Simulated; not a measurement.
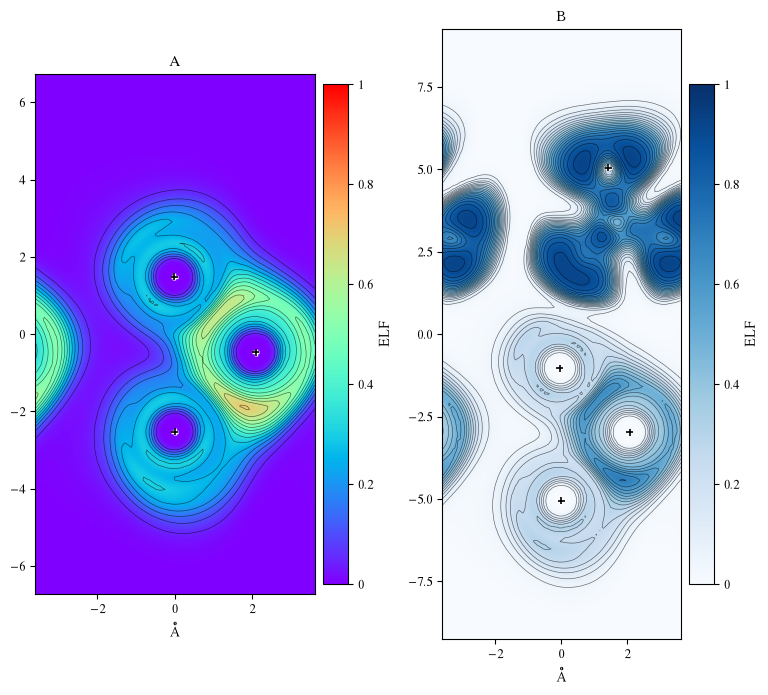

The electron localisation function of 2 systems, each on a plane through atoms (crosses mark nuclei in the plane).

These are results of DFT PBE+D3(BJ), scalar-relativistic, plane waves, PAW, not measurements.

System 1: InSb (slab), the (100) plane of the calculation cell, a cut from vacuum to vacuum. Relaxed with some atoms or directions held in place (force components of up to 0.7 eV/Å remain).

```
CELL_PARAMETERS angstrom
9.25864 0.00000 0.00000
0.00000 6.54685 0.00000
0.00000 0.00000 20.62932
ATOMIC_POSITIONS crystal
In 0.25000 0.50000 0.38780
In 0.75000 0.50000 0.38780
Sb 0.50000 0.25000 0.38780
Sb 0.00000 0.25000 0.38780
In 0.50000 0.07291 0.51472
In 0.00000 0.07291 0.51472
Sb 0.75000 0.81944 0.48744
Sb 0.25000 0.81944 0.48744
In 0.75000 0.49824 0.58187
In 0.25000 0.49824 0.58187
Sb 0.00000 0.29964 0.63249
Sb 0.50000 0.29964 0.63249
```

System 2: In₆Sb₆CCl₄ (slab), the (100) plane of the calculation cell, a cut from vacuum to vacuum. Relaxed with some atoms or directions held in place (force components of up to 0.7 eV/Å remain).

```yaml
crystal:
  lattice:
    - [9.25864, 0.00000, 0.00000]
    - [0.00000, 6.54685, 0.00000]
    - [0.00000, 0.00000, 24.99992]
  atoms:
    - { symbol: In, position: [0.25000, 0.50000, 0.32000] }
    - { symbol: In, position: [0.75000, 0.50000, 0.32000] }
    - { symbol: Sb, position: [0.50000, 0.25000, 0.32000] }
    - { symbol: Sb, position: [0.00000, 0.25000, 0.32000] }
    - { symbol: In, position: [0.50006, 0.07157, 0.42484] }
    - { symbol: In, position: [0.99968, 0.06713, 0.42421] }
    - { symbol: Sb, position: [0.74913, 0.81626, 0.40298] }
    - { symbol: Sb, position: [0.25088, 0.81750, 0.40235] }
    - { symbol: In, position: [0.75102, 0.49375, 0.48070] }
    - { symbol: In, position: [0.25171, 0.49680, 0.48029] }
    - { symbol: Sb, position: [0.00302, 0.29294, 0.52133] }
    - { symbol: Sb, position: [0.49995, 0.29549, 0.52215] }
    - { symbol: Cl, position: [0.81436, 0.59334, 0.61369] }
    - { symbol: C, position: [0.70151, 0.74762, 0.65691] }
    - { symbol: Cl, position: [0.51961, 0.66312, 0.65113] }
    - { symbol: Cl, position: [0.76125, 0.71874, 0.72402] }
    - { symbol: Cl, position: [0.71494, 0.00711, 0.63689] }
```

### Which map belongs to which system?

Panel A is system 1, InSb: the plane holds In and Sb. In–Sb (2.93 Å): the ELF is about 0.55 at the midpoint. Panel B is system 2, In₆Sb₆CCl₄: the plane holds In, Sb and Cl. In–Sb (2.87 Å): the ELF is about 0.60 at the midpoint.

Timing: of two timed runs behind this (PBE+D3(BJ) relaxation; inputs of 12 to 17 atoms), the shorter took 1.8 min of wall time and the longer 16 min, on 4 threads of Arm Neoverse V1 or Arm Neoverse V2. Launch command of the longer: `dft run input.yaml --threads 4 --pin off --max-ram 10240MiB --backend cpu --events-out ev --progress --plain --runs-dir out`. The hosts were shared, so the times are rough. The program was a development build.
